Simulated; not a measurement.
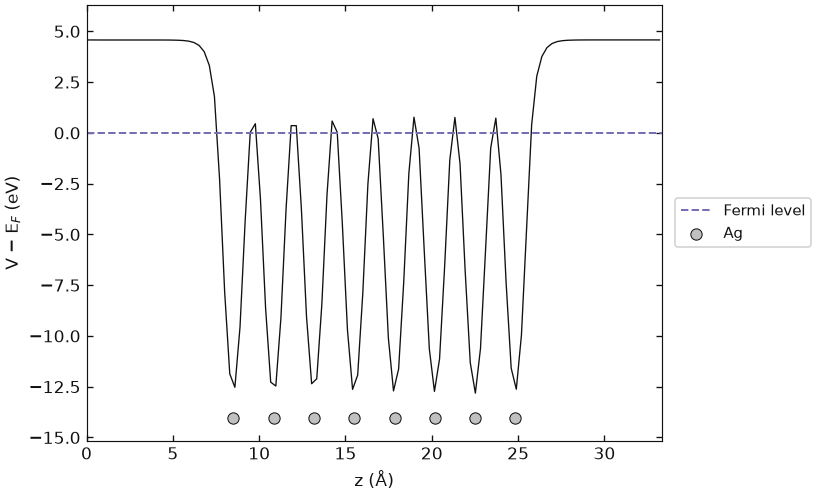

Plane-averaged electrostatic potential energy of an electron across the slab; circles at the bottom mark the heights of the atoms (positions after relaxation).

Structure: a (001) slab cut from Ag (P6_3/mmc), 8 atoms in the cell; a = 2.87 Å, b = 2.87 Å, c = 33.34 Å, α = 90.00°, β = 90.00°, γ = 120.00°.

DFT PBEsol, scalar-relativistic, plane waves, PAW, no spin polarisation, 12×12×1 k mesh, Gaussian smearing of 0.1 eV.

Read off the work function of each face.

The work function is 4.58 eV on the top face and 4.57 eV on the bottom face. The two vacuum levels nearly agree, so the slab has next to no dipole along its normal.

How thick are slab and vacuum?

The outermost atoms are 16.3 Å apart, which leaves 17.0 Å of vacuum in a cell 33.3 Å high.

Timing: a run of the PBEsol relaxation behind this (8 atoms in its input) needed 34 s of wall time on 2 threads of Intel Xeon 6975P-C (Granite Rapids), with a peak memory of 0.73 GiB. The host was shared, so the time is rough. The program was a development build.
